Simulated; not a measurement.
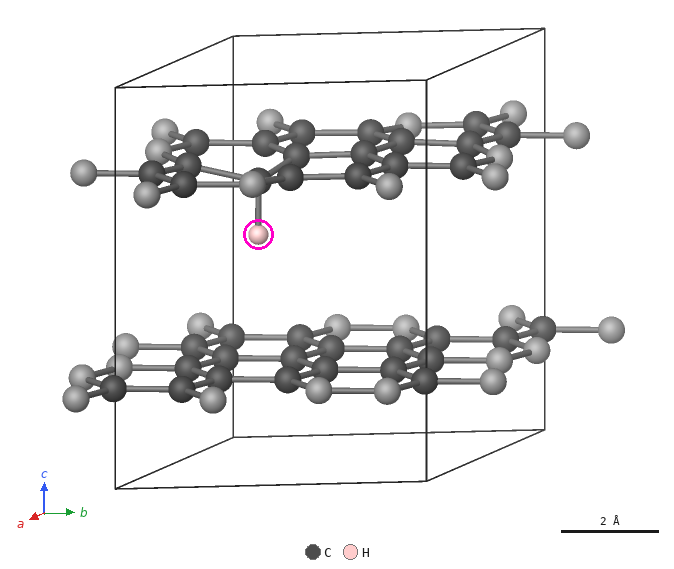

The image is a ball-and-stick drawing of a crystal, viewed slightly off an axis. The wireframe shows the simulation cell. Bonded atoms from the next cells complete the picture, in fainter colours.

The box has a = 6.53 Å, b = 6.53 Å, c = 8.47 Å, α = 90.00°, β = 90.00°, γ = 120.00°.

The composition is HC₂₈.

**What is the topology of the bonding, in broad terms?**

The contacts within bonding distance build HC14 and C layers parallel to (001).

**Name the atom inside the ring and give its neighbours.**

It is the only hydrogen atom in the cell, bonded to one C at about 1.1 Å.

Starting structure: a structure listed in the Materials Project, repeated into a supercell with a point defect put in. Later steps of the study changed the cell or its atoms. The program was used for an electronic-structure calculation on it.

A run of the PBE path search behind this (29 atoms in its input) needed 51 min on 4 threads of Arm Neoverse V2, with a peak memory of 3.7 GiB. The host was shared, so the time is rough. The program was a development build.
